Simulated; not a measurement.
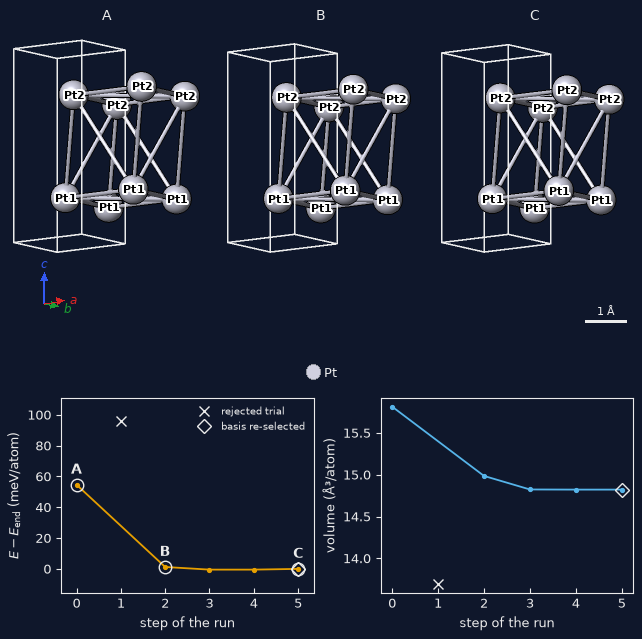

Frames of a relaxation of crystalline Pt (set up in P6_3/mmc), marked on the history of the run. A ball-and-stick model of the cell of the calculation, repeated 2 × 2 × 1 with one cell outlined, seen from a free direction.

The run lets cell and atoms move.

The calculation used Kohn-Sham DFT of a periodic cell, HSEsol, built-in PAW.

The input:
```yaml
crystal:
  lattice:
    - [2.7606656158, 0.0, 0.0]
    - [-1.3803328079, 2.3908065546, 0.0]
    - [0.0, 0.0, 4.792134]
  atoms:
    - { symbol: Pt, position: [0.3333333333, 0.6666666667, 0.25] }
    - { symbol: Pt, position: [0.6666666667, 0.3333333333, 0.75] }
hamiltonian:
  xc:
    exchange: hjs_pbesol
    correlation: pbesol
    exx: { coeff: 0.25, omega: 0.207 }
  pseudopotentials: { kind: paw }
kpoints:
  mp_grid: { grid: [6, 6, 3] }
scf:
  occupations: { method: fermi_dirac, width: 0.05 }
output:
  forces: true
  stress: true
  eigenvalues: true
relax:
  f_tol: 0.01
  max_steps: 40
  cell: { stress_tol: 0.05 }
```

### What happens along the run?

Over 3 accepted moves (5 points after the start) the energy falls by 54.6 meV per atom. All forces vanish by symmetry, so only the cell relaxes. Pressure: −16.51 GPa at the start and 0.02 GPa at the end. The line search rejected the trial step at point 1 of the run, counted from 0. The SCF was repeated once at an unchanged geometry on a basis and grid sized afresh for the cell, which shifted the energy by 0.5 meV per atom at most. The atoms keep their places relative to the cell (all moves are under 0.005 Å). The drawn cell changes as follows: a = b 2.761 → 2.702 Å (−2.1 %), c 4.792 → 4.689 Å (−2.2 %); the volume changes by −6.3 %. Some distances before and after: Pt1–Pt2 2.878 → 2.816 Å, Pt1–Pt1 2.761 → 2.702 Å. The space group stays P6_3/mmc (No. 194). At step 1 the optimiser overshot: the energy rose above the start, and later steps came back. The run took 39 s on 1 × NVIDIA H100 80GB HBM3 with 2 threads of AMD EPYC 7R13 Processor (Zen 3), on a shared host, peak memory 1.7 GiB. Energy changes below include the shifts from bases selected anew. From step 0 to 2: volume −5.2 %, energy −53.4 meV per atom. From step 2 to 5: volume −1.1 %, energy −1.2 meV per atom.

| step | E − E(0), meV/atom | pressure, GPa | volume, Å³/atom | note |
| --- | --- | --- | --- | --- |
| 0 | 0.00 | -16.51 | 15.815 |  |
| 1 | 41.07 | 29.74 | 13.689 | rejected |
| 2 | -53.40 | -3.22 | 14.986 |  |
| 3 | -55.12 | -0.04 | 14.824 |  |
| 4 | -55.12 | 0.00 | 14.823 |  |
| 5 | -54.64 | 0.02 | 14.823 | same geometry, new basis |

Limits of the set-up: the k-point mesh may be coarse for a cell with partly filled bands.
